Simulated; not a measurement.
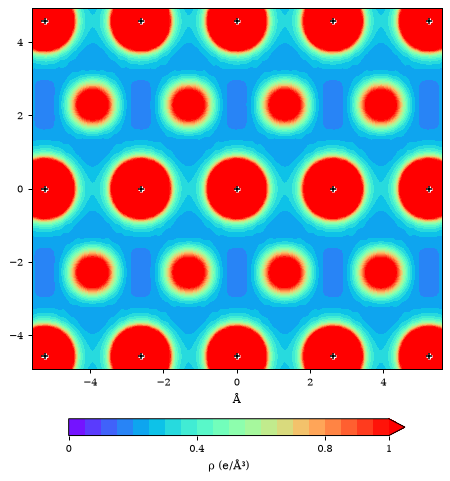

The valence pseudo-density on a plane through atoms (crosses mark nuclei in the plane).

All numbers below come from DFT r2SCAN, scalar-relativistic, plane waves, PAW.

Candidates:
A. SrHfN2, a = 4.03 Å, b = 4.03 Å, c = 8.22 Å, α = 90.00°, β = 90.00°, γ = 90.00°. Space group P4/nmm; a structure from a database of computed crystals, not necessarily the ambient phase; started from the database_129 prototype, which need not be the ambient phase.
B. Zr2Ni, a = 6.47 Å, b = 6.47 Å, c = 5.24 Å, α = 90.00°, β = 90.00°, γ = 90.00°. Space group I4/mcm; computed without spin polarisation.
C. FeCo3, a = 2.47 Å, b = 2.47 Å, c = 7.06 Å, α = 90.00°, β = 90.00°, γ = 90.00°. Space group P4/mmm; a structure from a database of computed crystals, not necessarily the ambient phase; not relaxed (largest force 0.4 eV/Å); computed pressure about 7 GPa in this cell; spin-polarised.

### Which candidate gave the map?

Candidate B: Zr2Ni on the (110) plane of the conventional cell, which holds Ni. Ni–Ni (2.62 Å): ρ at the midpoint is about 0.3 e/Å³.

Wall times: r2SCAN cell relaxation (2 runs, 6 to 8 atoms), 3.5 to 8.3 min each; r2SCAN single point (4 atoms), 7.9 min. They ran on one thread of various Arm Neoverse and Intel Xeon processors. This isn't a like-for-like benchmark. The hosts were shared with other jobs. The program was a development build.
